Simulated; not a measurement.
**BN: 6 runs along one coordinate**

System: BN (Pm, 4 atoms in the cell).
Method: DFT PBEsol, scalar-relativistic, plane waves, PAW, no spin polarisation.

The 6 runs differ only in the geometry, by a shift of atoms along one path in a fixed cell. The shift s is measured from run 4: B2 moves along the Cartesian direction (0.71, 0.71, 0.00), and B1 with it in fixed proportion. The structure derives from an entry of the Crystallography Open Database.

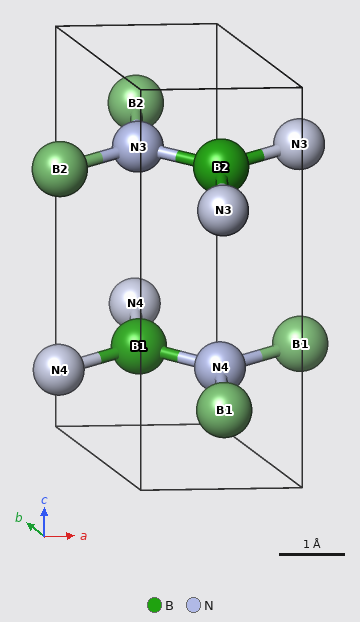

Figure 1. The structure of run 4 (ball-and-stick view of the cell of the calculation, seen at an oblique angle; neighbours outside the cell are drawn fainter; atoms are numbered from 1 in the order of the input).

**Input of run 4**
```yaml
crystal:
  lattice:
    - [2.5043488457, 0.0, 0.0]
    - [-1.2521744229, 2.1688297203, 0.0]
    - [0.0, 0.0, 7.0190956742]
  atoms:
    - { symbol: B, position: [0.3444675157, 0.6748174539, 0.25] }
    - { symbol: B, position: [0.677800849, 0.3414841205, 0.75] }
    - { symbol: "N", position: [0.3333333333, 0.6666666667, 0.75] }
    - { symbol: "N", position: [0.6666666667, 0.3333333333, 0.25] }
basis:
  ecutwfc: 420
kpoints:
  mp_grid: { grid: [12, 12, 4] }
hamiltonian:
  xc: pbesol
scf:
  occupations: { method: gaussian, width: 0.05 }
output:
  forces: true
  stress: true
  eigenvalues: true
```

Command:
```bash
dft run input.yaml --threads 1 --pin off --max-ram 2560MiB --backend cpu --events-out ev --progress --plain --runs-dir out
```

Run 2 differs from it as follows:
```diff
-    - { symbol: B, position: [0.3444675157, 0.6748174539, 0.25] }
-    - { symbol: B, position: [0.677800849, 0.3414841205, 0.75] }
+    - { symbol: B, position: [0.3110649686, 0.6503650923, 0.25] }
+    - { symbol: B, position: [0.6443983019, 0.3170317589, 0.75] }
```

**Results, with one run withheld**

| run | shift s of B2 (Å) | free energy per atom, from the lowest run given (meV) | pressure (GPa) | gap on the mesh (eV) | force along the path (eV/Å) |
| --- | --- | --- | --- | --- | --- |
| 1 | −0.1250 | 102.83 | 3.65 | 4.07 | 8.391 |
| 2 | −0.0750 | ? | ? | ? | ? |
| 3 | −0.0125 | 0.00 | 0.06 | 4.26 | −1.041 |
| 4 | 0.0000 | 4.88 | 0.23 | 4.25 | −2.082 |
| 5 | 0.0375 | 39.08 | 1.43 | 4.17 | −5.218 |
| 6 | 0.0625 | 78.27 | 2.79 | 4.10 | −7.328 |

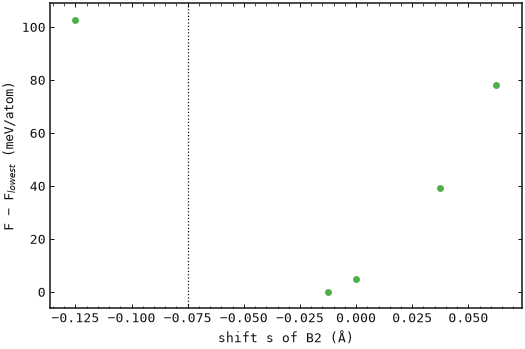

Figure 2. Free energy per atom of the runs given; the dotted line marks run 2.

What should run 2 give?

A cubic polynomial in the coordinate, fitted to the 5 runs given, misses them by at most 0.01 meV per atom. With x = s + 0.0075, it reads F = 1.5602 + 363.06 x + 10452 x² + 230.85 x³ (meV per atom). At run 2 it gives 24.60 meV per atom, and the run itself gives 24.41. The slope of the fit gives a force −dF/ds of 4.179 eV/Å along the path (summed over the atoms that move), and the printed forces give 4.170 eV/Å. The fit has its minimum at s = −0.0249 Å. The gap on the mesh lies between 4.07 eV (run 1) and 4.26 eV (run 3); run 2 has 4.20 eV. These are gaps of this functional on this mesh, which can miss the band edges; they aren't the measured gap.

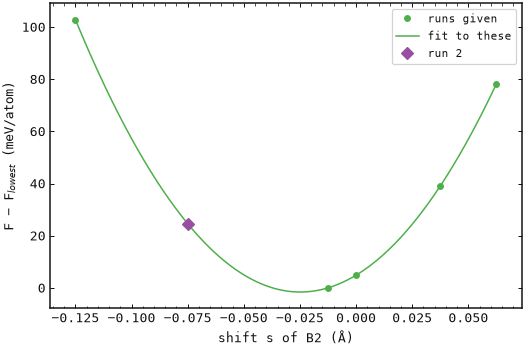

Figure 3. The fit and the withheld run.

**Output, shortened to warnings, some set-up lines, iterations and results (run 2)**
```
Basis set: ecut = 420 eV, 761 PW (Γ), exchange–correlation on 36×36×96 points (8 copies of the dense FFT grid, shifted against one another)
Symmetry: 2 space group operations
k-points: 222 of 576 (time reversal used)
Initial density: superposition of atomic densities (neutral atoms: chi_scale 0, normalization atom), corrected by the library's trained network
[...]
SCF iter   1: F=—  HF=-1067.460893 eV  |F-HF|=—  |Δ(HF+E_count)|=         —  Δρ=8.49e-3  dr2=2.41e-2  ethr=1.77e-3  ⟨swp⟩=6.7  Hψ=16510  notcnv=0
SCF iter   2: F=—  HF=-1067.455091 eV  |F-HF|=—  |Δ(HF+E_count)|=   5.80e-3  Δρ=3.03e-3  dr2=2.40e-3  ethr=1.51e-4  ⟨swp⟩=2.6  Hψ=6829  notcnv=0
SCF iter   3: F=—  HF=-1067.454520 eV  |F-HF|=—  |Δ(HF+E_count)|=   5.71e-4  Δρ=8.76e-4  dr2=1.53e-4  ethr=1.50e-5  ⟨swp⟩=2.3  Hψ=4446  notcnv=0
SCF iter   4: F=—  HF=-1067.454602 eV  |F-HF|=—  |Δ(HF+E_count)|=   8.15e-5  Δρ=1.36e-4  dr2=2.48e-6  ethr=9.59e-7  ⟨swp⟩=2.7  Hψ=4545  notcnv=0
SCF iter   5: F=—  HF=-1067.454630 eV  |F-HF|=—  |Δ(HF+E_count)|=   2.79e-5  Δρ=1.34e-5  dr2=2.26e-8  ethr=1.55e-8  ⟨swp⟩=2.7  Hψ=4325  notcnv=0
SCF iter   6: F=-1067.454630 eV  HF=-1067.454630 eV  |F-HF|=1.66e-9  |Δ(HF+E_count)|=   7.00e-8  Δρ=3.20e-6  dr2=3.14e-9  ethr=1.41e-10  ⟨swp⟩=2.3  Hψ=10032  notcnv=0
SCF 1 converged in 6 iterations: F = -1067.454630 eV  dr2 = 3.14e-9
SCF converged after 6 iterations
Free energy (F): -1067.454630 eV
Harris-Foulkes:  -1067.454630 eV  (|F-HF|=1.66e-9)
Internal energy: -1067.454630 eV  (E = F + TS)
E sigma→0 (E₀):  -1067.454630 eV
Fermi energy:    6.172914 eV
--- Per-component energies (eV) ---
  E_band       = -48.380614
  E_kinetic    = 365.580500
  E_local      = -749.654598  (includes V_loc(G=0)·N_el)
  E_nonlocal   = 116.111847
  E_hartree    = 246.405172
  E_xc         = -182.370231
  E_vxc        = -227.239036  (∫ρ·V_xc dr)
  E_paw        = -397.894323  (= ΣΔE_a)
  E_vpaw       = -45.990089  (= ΣTr[D̂ρ^β])
  E_aug_tail   = 0.000196  (compensation charges beyond the density's cutoff)
  E_ewald      = -465.718812
  E_core_change = 0.085620  (= ΣΔE_core)
  E_smearing   = -0.000000  (= −TS)
  E_closure    = -0.000000  (closes the sum)
  Σ components = -1067.454630   (vs F -1067.454630, Δ=0.00e0)
--- Forces (eV/Å), atoms counted from 1 ---
  atom   1  B      1.63681864     1.47447119     0.00000000
  atom   2  B      1.31166168     1.47390328     0.00000000
  atom   3  N     -1.31140307    -1.47390936     0.00000000
  atom   4  N     -1.63707717    -1.47446672     0.00000000
  max |Σ_I F_I| component: 1.61e-6 eV/Å
--- Stress (GPa, compression-positive) ---
        1.361949       0.363531       0.000000
        0.363567       1.352972       0.000000
        0.000000       0.000000       0.026899
  P = ⅓ Tr σ = 0.9139 GPa (9.139 kbar)
```

Run times: 6 timed runs behind this (PBEsol single point; inputs of 4 atoms) took 7.1 to 11 s of wall time each (median 8 s), on one thread of AMD EPYC 7R43 (Zen 3). The hosts were shared, so the times are rough. The program was a development build.
